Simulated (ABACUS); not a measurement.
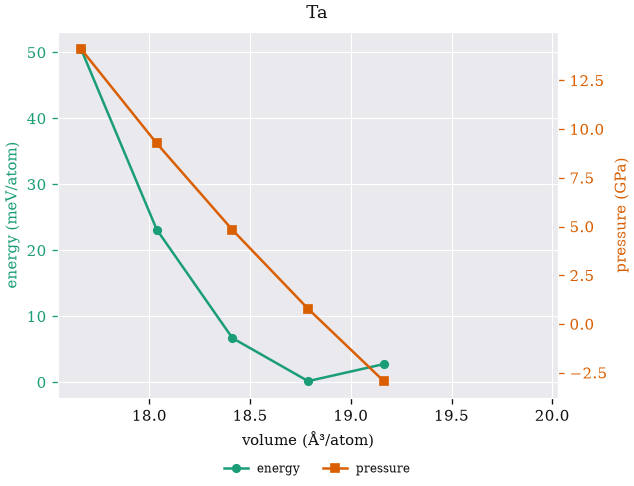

Plotted: energy and pressure against volume for Ta, space group Fm-3m (No. 225).

Cell as given: a = 2.984 Å, b = 2.984 Å, c = 2.984 Å, α = 60.00°, β = 60.00°, γ = 60.00°; 1 atom.

How it was computed, with ABACUS 3.10.1: DFT in plane waves or numerical atomic orbitals with pseudopotentials, no spin polarisation; energies at scaled volumes of the given cell, shape and fractions fixed, counted from the fit's minimum, third-order Birch-Murnaghan fit. Level: PBE.

- k mesh: 11×11×11
- occupations: Fermi–Dirac
- smearing width: 0.05 eV
- potentials: PseudoDojo NC SR 0.4.1 PBE standard
- wave cutoff: 1361 eV
- density cutoff: 5442 eV
- program settings: basis TZDP

The points at volume 19.54 Å³/atom and 19.92 Å³/atom are left out of the plot. What values does the calculation give there?

```csv
volume (Å³/atom),energy (meV/atom),pressure (GPa)
19.54,13.68,-6.31
19.92,32.10,-9.37
```

Note: home made orbitals.

Time and hardware: 8 timed runs behind this (PBE equation of state) took 4.2 to 32 s of wall time each (median 4.7 s), on 4 MPI ranks of AMD EPYC 7B13 (Zen 3). Launch command: `OMP_NUM_THREADS=1 mpirun -np 4 abacus > log`. The hosts were shared with other jobs, which can slow a run.
